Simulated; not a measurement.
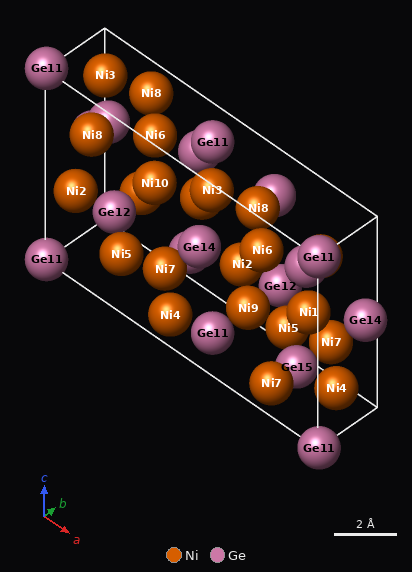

This is the input geometry for a relaxation of crystalline Ni5Ge3 (set up in C2). Style: spheres-only. Shown: the conventional cell (2 times the calculation's cell), slightly off an axis. Lengths and directions refer to the drawn axes.

The calculation used DFT PBEsol, scalar-relativistic, plane waves, PAW.

Input
```yaml
crystal:
  lattice:
    - [5.44409, -3.36078, 0.0]
    - [5.44409, 3.36078, 0.0]
    - [-3.332607, 0.0, 5.422839]
  atoms:
    - { symbol: Ni, position: [0.748547, 0.10535, 0.602685] }
    - { symbol: Ni, position: [0.89465, 0.251453, 0.397315] }
    - { symbol: Ni, position: [0.415329, 0.737157, 0.900573] }
    - { symbol: Ni, position: [0.262843, 0.584671, 0.099427] }
    - { symbol: Ni, position: [0.075129, 0.410971, 0.23702] }
    - { symbol: Ni, position: [0.589029, 0.924871, 0.76298] }
    - { symbol: Ni, position: [0.828937, 0.83033, 0.173941] }
    - { symbol: Ni, position: [0.16967, 0.171063, 0.826059] }
    - { symbol: Ni, position: [0.33831, 0.004416, 0.342001] }
    - { symbol: Ni, position: [0.995584, 0.66169, 0.657999] }
    - { symbol: Ge, position: [0.977537, 0.022463, 0.0] }
    - { symbol: Ge, position: [0.664018, 0.632009, 0.294742] }
    - { symbol: Ge, position: [0.367991, 0.335982, 0.705258] }
    - { symbol: Ge, position: [0.199264, 0.800736, 0.5] }
    - { symbol: Ge, position: [0.492864, 0.197702, 0.199919] }
    - { symbol: Ge, position: [0.802298, 0.507136, 0.800081] }
basis:
  ecutwfc: 420
kpoints:
  mp_grid: { grid: [8, 8, 8] }
hamiltonian:
  xc: pbesol
scf:
  occupations: { method: gaussian, width: 0.1 }
output:
  forces: true
  stress: true
  eigenvalues: true
relax:
  adjacent_minimum: "off"
  f_tol: 0.005
  max_steps: 80
  cell: { stress_tol: 0.05 }
```

Launched with:
```bash
dft run input.yaml --threads 4 --pin off --max-ram 10240MiB --backend cpu --events-out ev --progress --plain --runs-dir out
```

Q: Where does the relaxation end?

A: The largest moves relative to the cell, 0.076 Å, are those of Ni5 and Ni6. Ni5 goes along [1 0 2]. By element the largest moves are Ni 0.076 Å, Ge 0.070 Å. Cell: a 10.888 → 10.687 Å (−1.9 %), b 6.722 → 6.656 Å (−1.0 %), c 6.365 → 6.283 Å (−1.3 %), β 121.6° → 120.9°. Volume −3.4 %. Near-neighbour distances that change, for instance: Ni1–Ge14 2.837 → 2.705 Å, Ni5–Ge13 2.849 → 2.760 Å, Ni7–Ge11 2.615 → 2.548 Å, Ni3–Ni4 2.561 → 2.496 Å. The space group (tolerance 0.01 Å) goes from C2 (No. 5) to C2/c (No. 15). Over 4 accepted moves (5 points after the start) the energy falls by 9.6 meV per atom. The largest force component goes from 0.15 to 0.0033 eV/Å. The pressure goes from −5.83 to 0.01 GPa. The SCF was repeated once at an unchanged geometry on a basis and grid sized afresh for the cell, which shifted the energy by 0.2 meV per atom at most.

History of the run:

```json
{"step": "0", "E − E(0), meV/atom": "0.00", "largest force component, eV/Å": "0.1535", "pressure, GPa": "-5.83", "volume, Å³/atom": "12.402", "note": ""}
{"step": "1", "E − E(0), meV/atom": "-7.73", "largest force component, eV/Å": "0.0884", "pressure, GPa": "-2.07", "volume, Å³/atom": "12.124", "note": ""}
{"step": "2", "E − E(0), meV/atom": "-9.19", "largest force component, eV/Å": "0.0620", "pressure, GPa": "0.33", "volume, Å³/atom": "11.964", "note": ""}
{"step": "3", "E − E(0), meV/atom": "-9.72", "largest force component, eV/Å": "0.0130", "pressure, GPa": "-0.01", "volume, Å³/atom": "11.984", "note": ""}
{"step": "4", "E − E(0), meV/atom": "-9.74", "largest force component, eV/Å": "0.0033", "pressure, GPa": "0.00", "volume, Å³/atom": "11.984", "note": ""}
{"step": "5", "E − E(0), meV/atom": "-9.58", "largest force component, eV/Å": "0.0033", "pressure, GPa": "0.01", "volume, Å³/atom": "11.984", "note": "same geometry, new basis"}
```

The end point in the same view:

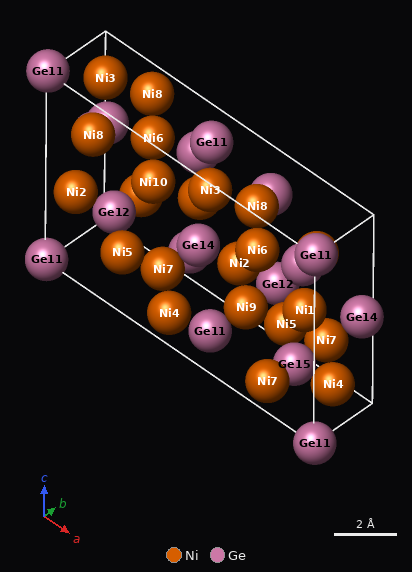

Limits of the set-up: an element that often carries a moment was run without spin polarisation.

Time and hardware: the PBEsol cell relaxation behind this (16 atoms in its input) took 27 min of wall time on 4 threads of Intel Xeon at 2.5 GHz (Skylake/Cascade Lake), with a peak memory of 3.5 GiB. The host was shared, and the program was a development build.
